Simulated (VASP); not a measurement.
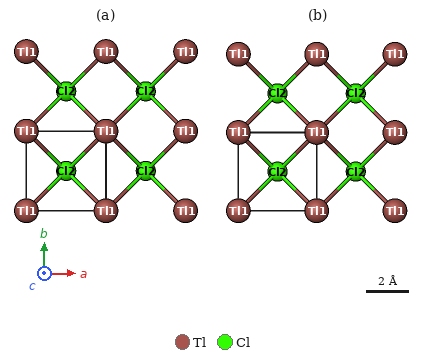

The structure of solid TlCl (set up in Pm-3m) before (left) and after (right) a relaxation, at one scale.

The picture is a ball-and-stick view of the cell of the calculation, repeated 2 × 2 × 1 with one cell outlined, seen along the c axis.

The run lets cell and atoms move.

The calculation used Kohn-Sham DFT of a periodic cell, PBEsol, VASP PAW PBE potentials, recommended in VASP 6.6.1.

Input
```
PREC = Accurate ; ENCUT = 600
EDIFF = 1E-6 ; ISMEAR = -1
SIGMA = 0.05 ; LREAL = F
LASPH = T ; NELM = 100
ALGO = Fast ; ISIF = 3
LWAVE = F ; LCHARG = F
GGA = PS ; IBRION = 2
NSW = 100 ; EDIFFG = -0.002
```

Run as
```bash
cat potpaw_PBE.64/Tl_d/POTCAR potpaw_PBE.64/Cl/POTCAR > POTCAR
mpirun -np 1 vasp_std > vasp.out
```

**Describe what moved and what it gained.**

Over 6 geometry steps the energy falls by 12.5 meV per cell of the calculation. All forces vanish by symmetry, so only the cell relaxes. The pressure goes from −1.35 to 0.00 GPa. The atoms keep their places relative to the cell (all moves are under 0.005 Å). The drawn cell changes as follows: a = b = c 3.834 → 3.769 Å (−1.7 %); the volume changes by −5.0 %. Some distances before and after: Tl1–Cl2 3.320 → 3.264 Å. The space group stays Pm-3m (No. 221). It ran on 1 thread of Intel(R) Xeon(R) Platinum 8375C CPU @ 2.90GHz (Ice Lake) (shared host).

Time and hardware: the PBEsol cell relaxation behind this (2 atoms in its input) took 88 s (wall time) on one MPI rank of Intel Xeon Platinum 8375C (Ice Lake). The machine was shared with other jobs.
